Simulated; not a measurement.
Take the following structure.

```xyz
16
Lattice="3.0752 0.0000 0.0000 0.0000 10.9028 0.0000 0.0000 0.0000 5.0482" Properties=species:S:1:pos:R:3 pbc="T T T"
Si    1.5376    1.9005    5.0249
Si    0.0000    9.8901    5.0249
Si    1.5376    7.2269    5.0249
Si    0.0000    4.5637    5.0249
Si    0.0000    1.0127    2.5008
Si    1.5376    9.0023    2.5008
Si    0.0000    6.3391    2.5008
Si    1.5376    3.6759    2.5008
C     1.5376    1.9005    3.1279
C     0.0000    9.8901    3.1279
C     1.5376    7.2269    3.1279
C     0.0000    4.5637    3.1279
C     0.0000    1.0127    0.6038
C     1.5376    9.0023    0.6038
C     0.0000    6.3391    0.6038
C     1.5376    3.6759    0.6038
```

Before looking at a picture, describe the arrangement of atoms.

The formula is SiC. The structure has Pmc2_1 (No. 26) symmetry and a primitive orthorhombic lattice. Counting shared atoms by their share gives 8 Si, 8 C, or 16 atoms. Counting contacts within bonding distance, the coordination numbers are Si 4 and C 4.

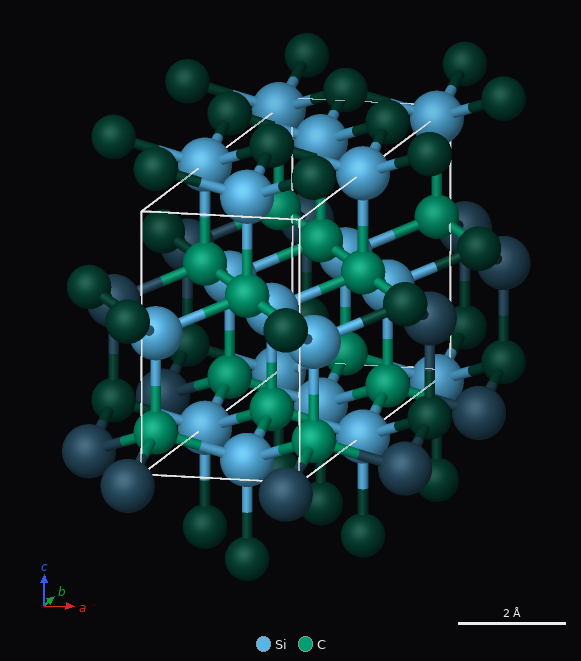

An orthographic ball-and-stick view of the structure, slightly off an axis. The conventional unit cell is drawn as a box. Outside the box, the atoms bonded to those within are drawn, in fainter colours.

The structure was taken from a structure as deposited in the Crystallography Open Database. The crystal was then opened or pressed together across a cut. The program was used for an electronic-structure calculation on it.

At this level of theory the run's own cell isn't at rest (forces up to 1.7 eV/Å), so its distances can differ from those at equilibrium, the more so the softer the solid.

Run time: the r2SCAN single point behind this (16 atoms in its input) took 17 s (wall time) on 2 threads of Arm Neoverse V2, with a peak memory of 0.7 GiB. Launch command: `dft run input.yaml --threads 2 --pin off --max-ram 5120MiB --backend cpu --events-out ev --progress --plain --runs-dir out`. The host was shared with other jobs. The program was a development build.
